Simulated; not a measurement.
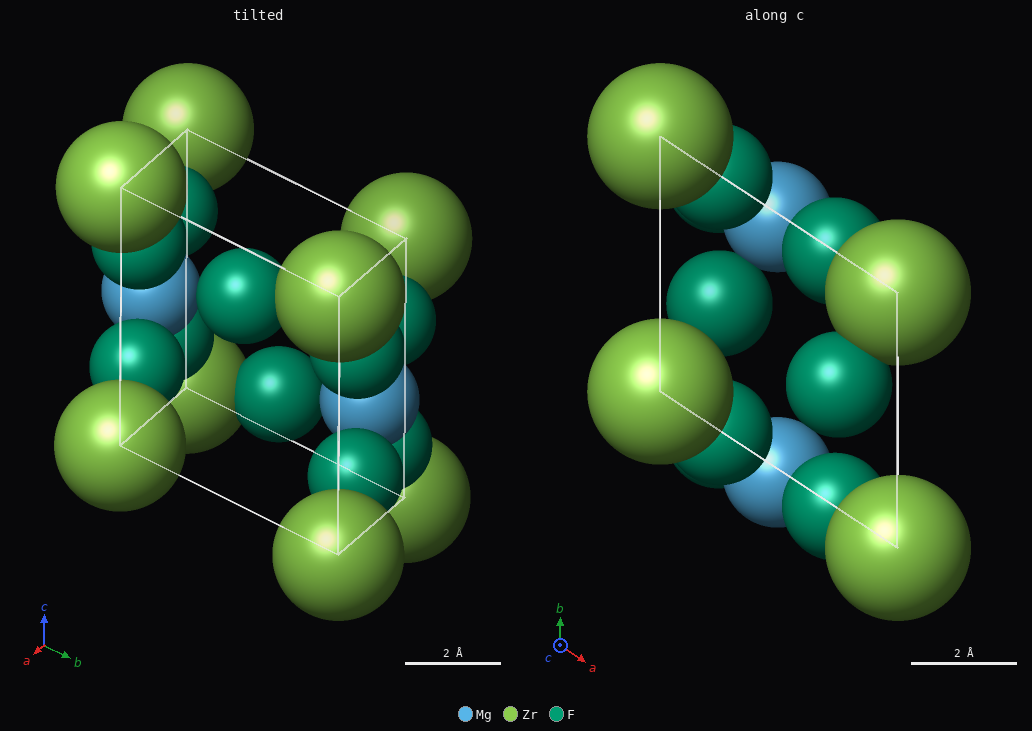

An orthographic space-filling view of the structure, slightly off an axis and along the c axis. The unit cell is drawn as a box.

MgZrF$_{6}$, a = 5.45 Å, b = 5.57 Å, c = 5.61 Å, α = 118.66°, β = 91.38°, γ = 118.06°.

The calculation used DFT PBEsol, scalar-relativistic, plane waves, PAW, with a basis cut at 420 eV, k-points about 0.23 Å⁻¹ apart, Gaussian smearing of 0.02 eV, no spin polarisation.

Question: Metal or not?

Answer: An insulator at this level, with a gap of 6.33 eV on the k-mesh (the true edges may lie between mesh points, so the gap can be somewhat smaller).

Question: Would the cell expand or shrink if it could?

Answer: The computed pressure is 0.4 GPa (compressed: it would expand). The stress isn't hydrostatic: its largest component is 5.4 GPa in size.

The structure was taken from a structure listed in the Materials Project. The cell was then strained or its atoms displaced on purpose. A calculation with the program used it as input.

At this level of theory the cell isn't at rest (force components up to 2.0 eV/Å), so its distances can differ from those at equilibrium, the more so the softer the solid.

Run time: the PBEsol single point behind this (8 atoms in its input) took 69 s of wall time on one thread of Arm Neoverse V1, with a peak memory of 0.61 GiB. Command: `dft run input.yaml --threads 1 --pin off --max-ram 2560MiB --backend cpu --events-out ev --progress --plain --runs-dir out`. The host was shared, so the time is rough. The program was a development build.
